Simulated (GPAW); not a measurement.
# CaF2 (Fluorite) (Fm-3m) in GPAW: single point with PBE

Aim: the single point of CaF2 (Fluorite) with PBE.

All numbers are computed with GPAW 26.7.0; they aren't measurements. Logs are shortened: lines on timing, memory, paths and dates and some standing lists are left out, and cuts for length are marked. The log counts tension as positive stress, the text compression.

### Step 1. The structure

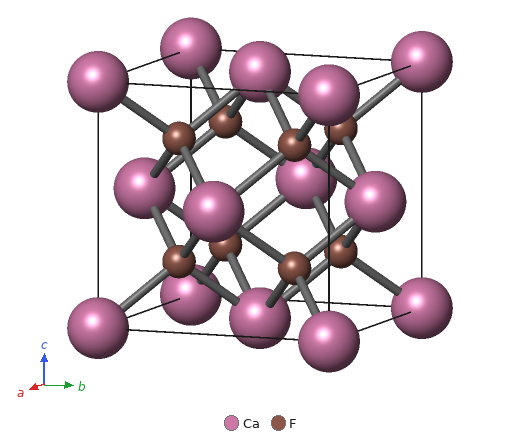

The structure, seen slightly off an axis (calcium pink, fluorine brown).

### Step 2. Single point, PBE

run.py

```python
from ase import Atoms
from ase.dft.bandgap import bandgap
from ase.io import write
from ase.units import GPa
from gpaw import GPAW, PW

atoms = Atoms(['Ca', 'F', 'F'],
              cell=[[0.0, 2.731, 2.731],
                    [2.731, 0.0, 2.731],
                    [2.731, 2.731, 0.0]],
              scaled_positions=[[0.0, 0.0, 0.0],
                                [0.75, 0.75, 0.75],
                                [0.25, 0.25, 0.25]],
              pbc=True)

calc = GPAW(mode=PW(600),
            xc='PBE',
            kpts={'size': (7, 7, 7), 'gamma': True},
            occupations={'name': 'fermi-dirac', 'width': 0.05},
            nbands=22,
            maxiter=120,
            txt='gpaw.txt')
atoms.calc = calc
energy = atoms.get_potential_energy()
forces = atoms.get_forces()
stress = atoms.get_stress()
calc.write('gs.gpw')
write('result.traj', atoms)
print(f'Energy: {energy:.6f} eV')
print('Forces (eV/A):')
print(forces.round(4))
print('Stress (GPa):', (stress / GPa).round(3))
print('Fermi level:', round(calc.get_fermi_level(), 4), 'eV')
print(f'Gap: {bandgap(calc)[0]:.4f} eV, direct: {bandgap(calc, direct=True)[0]:.4f} eV')
```

Potentials or basis: GPAW PAW data sets (gpaw-data 1.2.1), pw.

Launch:

```
> OMP_NUM_THREADS=1 python run.py
```

gpaw.txt:

```text
__  _  _
 | _ |_)|_||  |
 |__||  | ||/\| - 26.7.0

Input parameters:
  mode=PW(ecut=600.0),
  kpts=MonkhorstPack(size=(7, 7, 7), gamma=True),
  maxiter=120,
  nbands=22,
  occupations=Occupations(name='fermi-dirac', width=0.05),
  xc=XC(name='PBE')

Diagonalizing LCAO Hamiltonian
Converting LCAO to pw mode

                    F

           F

       Ca

Atoms  # Å, Bohr magnetons
|   | symbol |        x |        y |        z |    initial magnetic moments |
|---|--------|----------|----------|----------|-----------------------------|
| 0 |     Ca | 0.000000 | 0.000000 | 0.000000 | ( 0.0000,  0.0000,  0.0000) |
| 1 |      F | 4.096500 | 4.096500 | 4.096500 | ( 0.0000,  0.0000,  0.0000) |
| 2 |      F | 1.365500 | 1.365500 | 1.365500 | ( 0.0000,  0.0000,  0.0000) |

Unit cell  # Å
| periodic |        x |        y |        z |  lengths |    angles |
|----------|----------|----------|----------|----------|-----------|
|      yes | 0.000000 | 2.731000 | 2.731000 | 3.862217 | 60.000000 |
|      yes | 2.731000 | 0.000000 | 2.731000 | 3.862217 | 60.000000 |
|      yes | 2.731000 | 2.731000 | 0.000000 | 3.862217 | 60.000000 |

Number of symmetries: 48
Symmetry operations  # r_c * U_cc + t_c -> r_c
|    | kind |            matrix            |
|----|------|------------------------------|
|  0 |  σ   |  1, 0, 0,  1, 0,-1,  1,-1, 0 |
|  1 |  C2  |  1, 0, 0,  1,-1, 0,  1, 0,-1 |
|  2 |  E   |  1, 0, 0,  0, 1, 0,  0, 0, 1 |
|  3 |  σ   |  1, 0, 0,  0, 0, 1,  0, 1, 0 |
|  4 |  C4  |  1, 0,-1,  1, 0, 0,  1,-1, 0 |
|  5 |  S6  |  1, 0,-1,  1,-1, 0,  1, 0, 0 |
|  6 |  σ   |  1, 0,-1,  0, 1,-1,  0, 0,-1 |
|  7 |  C3  |  1, 0,-1,  0, 0,-1,  0, 1,-1 |
|  8 |  S6  |  1,-1, 0,  1, 0, 0,  1, 0,-1 |
|  9 |  C4  |  1,-1, 0,  1, 0,-1,  1, 0, 0 |
| 10 |  C3  |  1,-1, 0,  0,-1, 1,  0,-1, 0 |
| 11 |  σ   |  1,-1, 0,  0,-1, 0,  0,-1, 1 |
| 12 |  σ   |  0, 1, 0,  1, 0, 0,  0, 0, 1 |
| 13 |  C4  |  0, 1, 0,  0, 1,-1, -1, 1, 0 |
| 14 |  C3  |  0, 1, 0,  0, 0, 1,  1, 0, 0 |
| 15 |  S6  |  0, 1, 0, -1, 1, 0,  0, 1,-1 |
| 16 |  C2  |  0, 1,-1,  1, 0,-1,  0, 0,-1 |
| 17 |  σ   |  0, 1,-1,  0, 1, 0, -1, 1, 0 |
| 18 |  S4  |  0, 1,-1,  0, 0,-1,  1, 0,-1 |
| 19 |  C4  |  0, 1,-1, -1, 1, 0,  0, 1, 0 |
| 20 |  C3  |  0, 0, 1,  1, 0, 0,  0, 1, 0 |
| 21 |  σ   |  0, 0, 1,  0, 1, 0,  1, 0, 0 |
| 22 |  S6  |  0, 0, 1,  0,-1, 1, -1, 0, 1 |
| 23 |  C4  |  0, 0, 1, -1, 0, 1,  0,-1, 1 |
| 24 |  S4  |  0, 0,-1,  1, 0,-1,  0, 1,-1 |
| 25 |  C3  |  0, 0,-1,  0, 1,-1,  1, 0,-1 |
| 26 |  C2  |  0, 0,-1,  0,-1, 0, -1, 0, 0 |
| 27 |  S6  |  0, 0,-1, -1, 0, 0,  0,-1, 0 |
| 28 |  S4  |  0,-1, 1,  1,-1, 0,  0,-1, 0 |
| 29 |  C4  |  0,-1, 1,  0, 0, 1, -1, 0, 1 |
| 30 |  C2  |  0,-1, 1,  0,-1, 0,  1,-1, 0 |
| 31 |  σ   |  0,-1, 1, -1, 0, 1,  0, 0, 1 |
| 32 |  C3  |  0,-1, 0,  1,-1, 0,  0,-1, 1 |
| 33 |  S6  |  0,-1, 0,  0, 0,-1, -1, 0, 0 |
| 34 |  S4  |  0,-1, 0,  0,-1, 1,  1,-1, 0 |
| 35 |  C2  |  0,-1, 0, -1, 0, 0,  0, 0,-1 |
| 36 |  C2  | -1, 1, 0,  0, 1, 0,  0, 1,-1 |
| 37 |  S6  | -1, 1, 0,  0, 1,-1,  0, 1, 0 |
| 38 |  S4  | -1, 1, 0, -1, 0, 1, -1, 0, 0 |
| 39 |  C3  | -1, 1, 0, -1, 0, 0, -1, 0, 1 |
| 40 |  S6  | -1, 0, 1,  0, 0, 1,  0,-1, 1 |
| 41 |  C2  | -1, 0, 1,  0,-1, 1,  0, 0, 1 |
| 42 |  C3  | -1, 0, 1, -1, 1, 0, -1, 0, 0 |
| 43 |  S4  | -1, 0, 1, -1, 0, 0, -1, 1, 0 |
| 44 |  C2  | -1, 0, 0,  0, 0,-1,  0,-1, 0 |
| 45 |  i   | -1, 0, 0,  0,-1, 0,  0, 0,-1 |
| 46 |  σ   | -1, 0, 0, -1, 1, 0, -1, 0, 1 |
| 47 |  C2  | -1, 0, 0, -1, 0, 1, -1, 1, 0 |

BZ-sampling:
  Number of BZ points: 343
  Number of IBZ points: 20

  Monkhorst-Pack size: [7, 7, 7]
  Monkhorst-Pack shift: [0, 0, 0]

K-points  # in reciprocal-cell coordinates
|     |                                coordinates |     weight |
|-----|--------------------------------------------|------------|
|   0 | (  0.00000000,   0.00000000,   0.00000000) | 0.00291545 |
|   1 | (  0.14285714,   0.14285714,   0.00000000) | 0.01749271 |
|   2 | (  0.14285714,   0.14285714,   0.14285714) | 0.02332362 |
|   3 | (  0.28571429,   0.14285714,   0.14285714) | 0.03498542 |
|   4 | (  0.28571429,   0.28571429,   0.00000000) | 0.01749271 |
|   5 | (  0.28571429,   0.28571429,   0.14285714) | 0.06997085 |
|   6 | (  0.28571429,   0.28571429,   0.28571429) | 0.02332362 |
|   7 | (  0.42857143,  -0.28571429,  -0.28571429) | 0.03498542 |
|   8 | (  0.42857143,   0.28571429,  -0.42857143) | 0.13994169 |
|   9 | (  0.42857143,   0.28571429,  -0.28571429) | 0.06997085 |
| ... |                                            |            |
|  19 | (  0.42857143,   0.42857143,   0.42857143) | 0.02332362 |

Plane wave coefficients: 1374
Cutoff: 600.0 eV

Spin-components: 1 (collinear spins)
Bands:           22
Projectors:      15
Spin-degeneracy: 2
Datatype:        complex128

Parallelization:
  kpt:    1
  domain: 1
  band:   1

Density:
  Valence electrons: 24.0
  Components: 1
  Grid points: [24 24 24]
  Charge: 0.0  # |e|

Potential:
  Grid points: [24 24 24]

species:
  Ca:
    name:    Calcium
    Z:       20.0
    valence: 10
    core:    10
    charge:  0.0  # [|e|]
    compensation charges:
      type: gauss
      rc: 0.37  # [Å]
      lmax: 2
    cutoffs:
      filter: 2.10  # [Å]
      core: 1.17  # [Å]
    projectors
    | kind |    occ | energy [eV] | rcut [Å] |
    |------|--------|-------------|----------|
    |   3s |  2.000 |     -47.086 |    1.175 |
    |   4s |  2.000 |      -3.766 |    1.175 |
    |   3p |  6.000 |     -28.008 |    1.154 |
    |    p |        |      -0.797 |    1.154 |
    |    d |        |       0.000 |    0.937 |

    Using partial waves for Ca as LCAO basis

  F:
    name:    Fluorine
    Z:       9.0
    valence: 7
    core:    2
    charge:  0.0  # [|e|]
    compensation charges:
      type: gauss
      rc: 0.20  # [Å]
      lmax: 2
    cutoffs:
      filter: 1.14  # [Å]
      core: 0.74  # [Å]
    projectors
    | kind |    occ | energy [eV] | rcut [Å] |
    |------|--------|-------------|----------|
    |   2s |  2.000 |     -29.898 |    0.635 |
    |   2p |  5.000 |     -11.110 |    0.635 |
    |    s |        |      -2.687 |    0.635 |
    |    p |        |      16.102 |    0.635 |
    |    d |        |       0.000 |    0.635 |

    Using partial waves for F as LCAO basis

Reference energy: -23939.030803  # eV

eigensolver:
  PPCG
  Converge bands: occupied
  niter=2

density mixing:
  MSR1-Mixer
  Pratt-step length: 0.05
  Maximum mixing coefficient: 0.75
  Old densities: 10
  SVD Regularization: 0.005
  Good broyden scale: 1.0
  Trust region scale: 1.0
  Backstep threshold: 4.0
  History deletion threshold: 6.0
  Fourier metric: weight=20.0, sigma=0.015

occupation numbers:
  Fermi-Dirac:
    width: 0.0500  # eV

poisson solver:
  ecut: 4800.0  # eV

xc functional:
  name: PBE with 2 nearest neighbor stencil

convergence criteria:
- Maximum [total energy] change in last 3 cyles: 0.0005 eV / valence electron
- Maximum integral of absolute [dens]ity change: 0.0001 electrons / valence electron
- Maximum integral of absolute [eigenst]ate change: 4e-08 eV^2 / valence electron
maximum number of iterations: 120

SCF iterations
|iter     | |      energy | eigst |  dens |
|---------|-|-------------|-------|-------|
|iter:   1| |  -18.046376 | -0.01 |       |
|iter:   2| |  -17.827963 | -2.03 | -1.13 |
|iter:   3| |  -17.225620 | -0.97 | -1.17 |
|iter:   4| |  -17.250960 | -3.68 | -1.60 |
|iter:   5| |  -17.269556 | -3.45 | -1.88 |
|iter:   6| |  -17.269739 | -5.31 | -3.00 |
|iter:   7| |  -17.269785c| -5.94 | -3.34 |
|iter:   8| |  -17.269785c| -8.36c| -4.62c|

Converged in 8 steps
Energy contributions relative to reference atoms: (reference = -23939.030803)

Energy contributions:
  Kinetic:          22.222082
  Coulomb:         -20.493587
  Zero:             -0.159602
  External:          0.000000
  Xc:              -18.838678
  Entropy:          -0.000000
  Spinorbit:         0.000000
  ----------------------------
  Free energy:     -17.269785
  Extrapolated:    -17.269785

dipole moment: (-18.015572, -18.015572, -18.015572)  # |e|*Ang

Fermi level: 3.251
Eigenvalues  # (at kpt = [0.000, 0.000, 0.000])
| band index |      eig [eV] | occ [0-2] |
|------------|---------------|-----------|
|          0 |       -35.068 |     2.000 |
|        ... |               |           |
|          4 |       -16.032 |     2.000 |
|          5 |       -16.032 |     2.000 |
|          6 |        -1.129 |     2.000 |
|          7 |        -1.129 |     2.000 |
|          8 |        -1.129 |     2.000 |
|          9 |         0.710 |     2.000 |
|         10 |         0.710 |     2.000 |
|         11 |         0.710 |     2.000 |
|         12 |         8.249 |     0.000 |
|         13 |        10.102 |     0.000 |
|         14 |        10.102 |     0.000 |
|         15 |        12.125 |     0.000 |
|         16 |        12.125 |     0.000 |
|         17 |        12.125 |     0.000 |
|         18 |        17.894 |     0.000 |
|         19 |        17.894 |     0.000 |
|        ... |               |           |
|         21 |        23.801 |     0.000 |

Gap: 7.312 eV
Transition (v -> c):
  (s=0, k=15, n=11, [0.43, 0.43, -0.14]) -> (s=0, k=0, n=12, [0.00, 0.00, 0.00])
Direct/indirect transitions are different
Direct gap: 7.540 eV
Transition at: (s=0, k=0, n=11, [0.00, 0.00, 0.00])

Forces  # eV/Ang
|        x |        y |       z |
|----------|----------|---------|
| -0.00000 |  0.00000 | 0.00000 |  # Ca   0
| -0.00000 | -0.00000 | 0.00000 |  # F    1
| -0.00000 | -0.00000 | 0.00000 |  # F    2

Stress tensor  # eV/Ang^3
|         x |         y |         z |
|-----------|-----------|-----------|
| -0.014679 |  0.000000 |  0.000000 |
|  0.000000 | -0.014679 |  0.000000 |
|  0.000000 |  0.000000 | -0.014679 |

# Writing to gs.gpw (mode='')
```

Wall time 14 s (1 thread of Arm Neoverse V1, shared host); peak memory 0.15 GiB.

What came out:

```
Free energy            : -17.2698 eV
Pressure               : 2.4 GPa
Band gap on the k mesh : 7.31 eV, indirect (least direct gap 7.54 eV)
```

Caveat: the cutoff is short for stress and forces, so pressures can be off by a GPa or more; an odd mesh through Γ misses points on the zone boundary, where band edges often lie.
